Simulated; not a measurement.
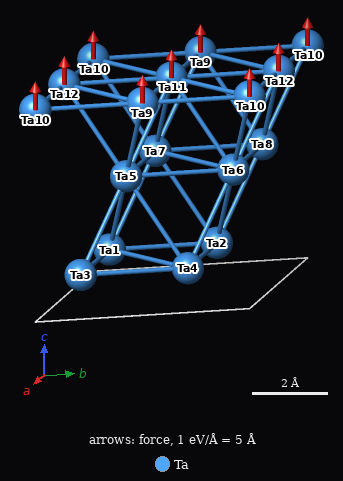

Starting geometry of a slab of composition Ta (cut from the Fm-3m phase) with the computed forces as red arrows. The picture is a ball-and-stick view of the cell of the calculation, outlined in the plane, without the vacuum, seen slightly off an axis.

Case: clean slab, lower planes held. The slab is the (1 1 1) face of Ta. 4 atoms are held fixed.

These are results of DFT PBE+D3(BJ), scalar-relativistic, plane waves, PAW, not measurements. Settings: plane-wave cutoff 420 eV; k-point mesh 4 × 4 × 1; occupations gaussian; smearing width 0.1 eV; no spin polarisation; dipole correction; atoms relaxed in a fixed cell; force threshold 0.03 eV/Å; at most 70 steps.

### Is this structure relaxed? If not, where do the atoms go?

It isn't relaxed: the largest force vector, on Ta atoms, is 0.16 eV/Å. The atoms end up moving mostly along the starting forces (cosine between the two patterns 0.89). The energy falls by 14.7 meV per cell of the calculation in 1 accepted move (2 points after the start). Largest force component: 0.16 eV/Å at the start, 0.0046 eV/Å at the end. The line search rejected the trial step at point 1 of the run, counted from 0. The largest moves, 0.046 Å, are those of Ta9, Ta10, Ta11 and Ta12. Ta9 goes along the normal (+c). The cell stays as it was. Among the contacts that change: Ta1–Ta5 2.957 → 2.976 Å. The run took 22 s on 4 threads of Arm Neoverse V1 (shared host), peak memory 1.2 GiB.
